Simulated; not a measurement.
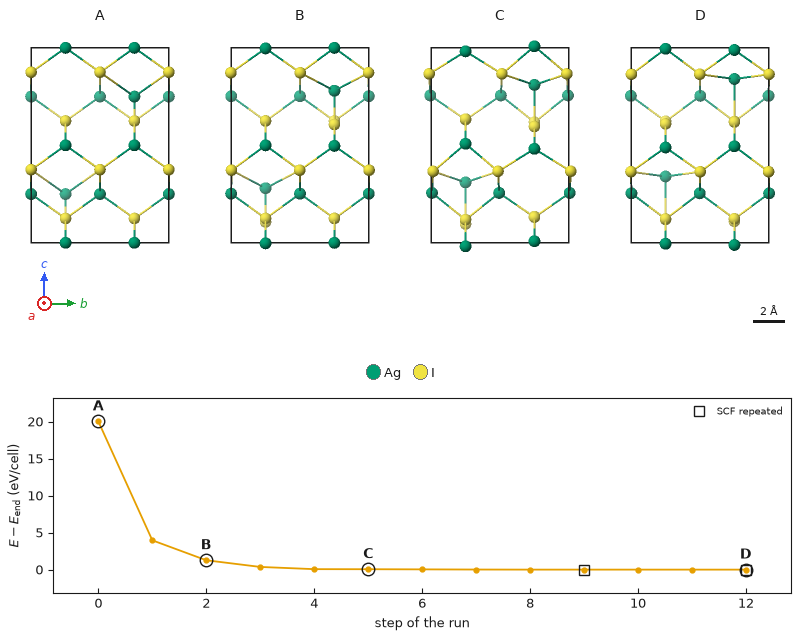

Frames of a relaxation of a defect cell of composition Ag$_{7}$I$_{8}$ (started half-way along a vacancy jump, in the symmetry of that start), marked on the history of the run. The picture is a ball-and-stick view of the conventional cell (2 times the calculation's cell) (origin shifted), seen along the a axis. Lengths and directions refer to the drawn axes.

Theory: DFT PBEsol, scalar-relativistic, plane waves, PAW. (plane-wave cutoff 420 eV; k-point mesh 4 × 4 × 4; occupations gaussian; smearing width 0.05 eV; no spin polarisation; atoms relaxed in a fixed cell; force threshold 0.02 eV/Å; at most 60 steps)

**What happens along the run?**

The atom that moves furthest is an Ag atom (1.17 Å along +c). Largest moves by element: Ag 1.17 Å, I 0.19 Å. The cell stays as it was. Some distances before and after: Ag–I 1.614 → 2.849 Å, Ag–I 3.605 → 3.158 Å, Ag–I 2.793 → 2.882 Å, Ag–I 2.793 → 2.849 Å. Among the angles between lasting bonds that change: I–Ag–I 109.4° → 118.6°, Ag–I–Ag 109.5° → 103.6°, Ag–I–Ag 109.5° → 105.5°. Over 10 accepted moves (12 points after the start) the energy falls by 20.019 eV per cell of the calculation. Largest force component: 84 eV/Å at the start, 0.0023 eV/Å at the end. 2 steps only repeated the SCF at the same geometry. From step 0 to 2: an Ag atom moves most (0.39 Å), energy −18.754 eV per cell of the calculation. From step 2 to 5: an Ag atom moves most (0.39 Å), energy −1.210 eV per cell of the calculation. From step 5 to 12: an Ag atom moves most (0.39 Å), energy −54.2 meV per cell of the calculation.

Limits of the set-up: the cell has an odd number of electrons but was run without spin polarisation.

Cost: the PBEsol relaxation behind this (15 atoms in its input) needed 5.8 min of wall time on 4 threads of Intel Xeon 6975P-C (Granite Rapids), with a peak memory of 2.6 GiB. Command: `dft run input.yaml --threads 4 --pin off --max-ram 9216MiB --backend cpu --events-out ev --progress --plain --runs-dir out`. The host was shared, so the time is rough. The program was a development build.
